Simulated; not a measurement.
Given this structure:

```yaml
crystal:
  lattice:
    - [3.00797, -0.07425, 0.26225]
    - [1.43968, 2.80546, 0.16191]
    - [0.43038, 0.05833, 5.40498]
  atoms:
    - { symbol: Si, position: [0.00000, 0.00000, 0.00000] }
    - { symbol: Si, position: [0.70031, 0.62585, 0.48830] }
    - { symbol: C, position: [0.99090, 0.02662, 0.39001] }
    - { symbol: C, position: [0.69955, 0.67870, 0.89358] }
```

Question: Characterise the structure given above.

Answer: Formula: SiC. Its symmetry is the lowest possible, P1. Atoms per cell: 4 (2 Si, 2 C).

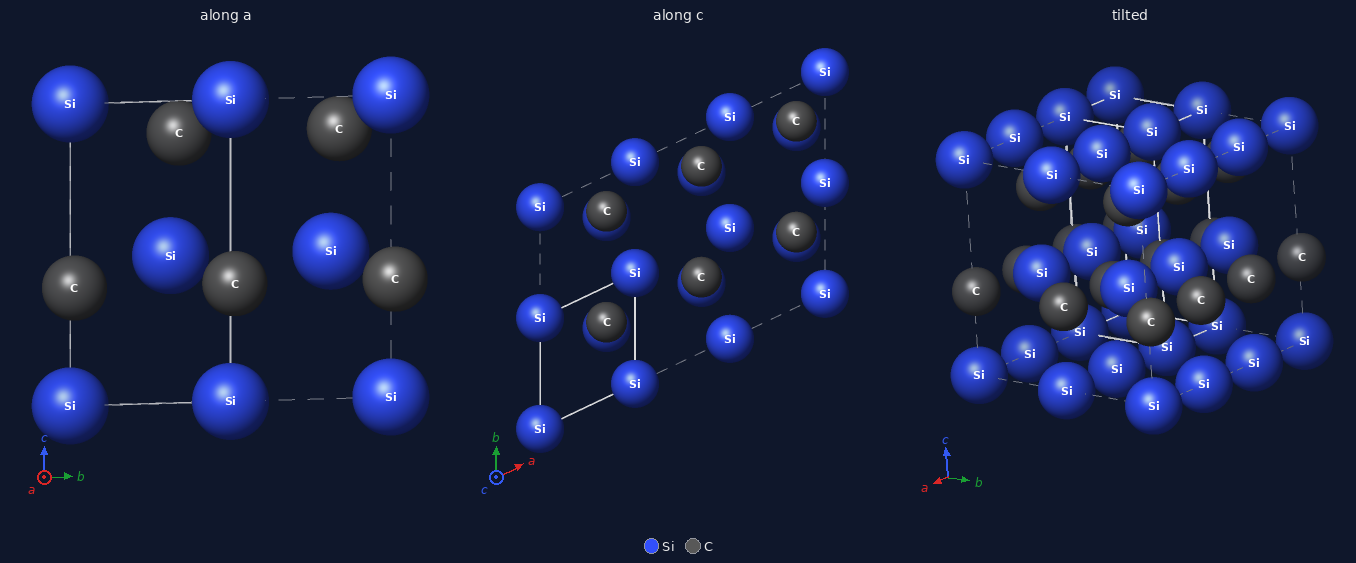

Crystal structure, spheres-only style, seen along the a axis, along the c axis and slightly off an axis. One unit cell is drawn solid; the view covers 3×2×1 cells. Colours: silicon blue, carbon dark grey.

The model was built from a structure as deposited in the Crystallography Open Database. The cell was then strained or its atoms displaced on purpose. It was run through an electronic-structure code as a DFT input.

At this level of theory the run's own cell isn't at rest (stretched, at -10 GPa and force components up to 2.6 eV/Å), so its distances can differ from those at equilibrium, the more so the softer the solid.

Timing: the PBE single point behind this (4 atoms in its input) needed 5.4 s (wall time) on 2 threads of Intel Xeon 6975P-C (Granite Rapids), with a peak memory of 0.62 GiB. Launch command: `dft run input.yaml --threads 2 --pin off --max-ram 5120MiB --backend cpu --events-out ev --progress --plain --runs-dir out`. The host was shared with other jobs. The program was a development build.
